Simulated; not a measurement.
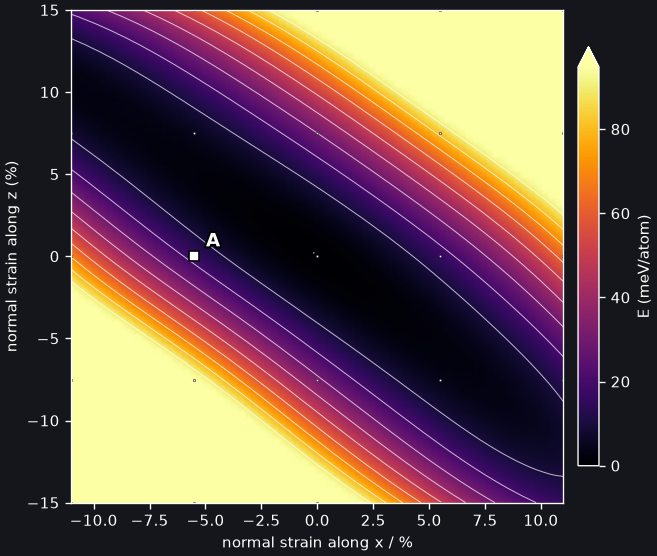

CO₂ (Pa-3, No. 205; 12 atoms in the cell). 
- The energy is mapped over two homogeneous strains (x, y and z along the cube axes).
- First axis: normal strain along x. Second axis: normal strain along z.
- Nothing is relaxed (fractional coordinates fixed).
- The scan uses a 5 × 5 grid.
- Points are written as (first, second).
- Energies: meV/atom, counted from the lowest grid point.
- Method: DFT PBEsol, scalar-relativistic, plane waves, PAW. Settings: cutoff 520 eV, k-mesh 4×4×4, gaussian smearing 0.05 eV, no spin polarisation.

The picture shows a smooth colour map with a few white contour lines, dots at the grid points, one colour for all values above the top of the scale, the point A. Between grid points the surface is interpolated.

**Is A at rest? If not, where is it pushed?**

A, at (−5.5 %, 0.0 %), is not a stationary point. The computed force is 6.2 meV/atom for each 1 % towards larger values of normal strain along x and 6.2 meV/atom for each 1 % towards larger values of normal strain along z.

Time and hardware: the run behind this (12 atoms in its input) took 7.3 min on 2 threads of Arm Neoverse N1. Command: `dft run input.yaml --threads 2 --pin off --max-ram 4096MiB --backend cpu --events-out ev --progress --plain --runs-dir out`. The host was shared, so the time is rough. The program was a development build.
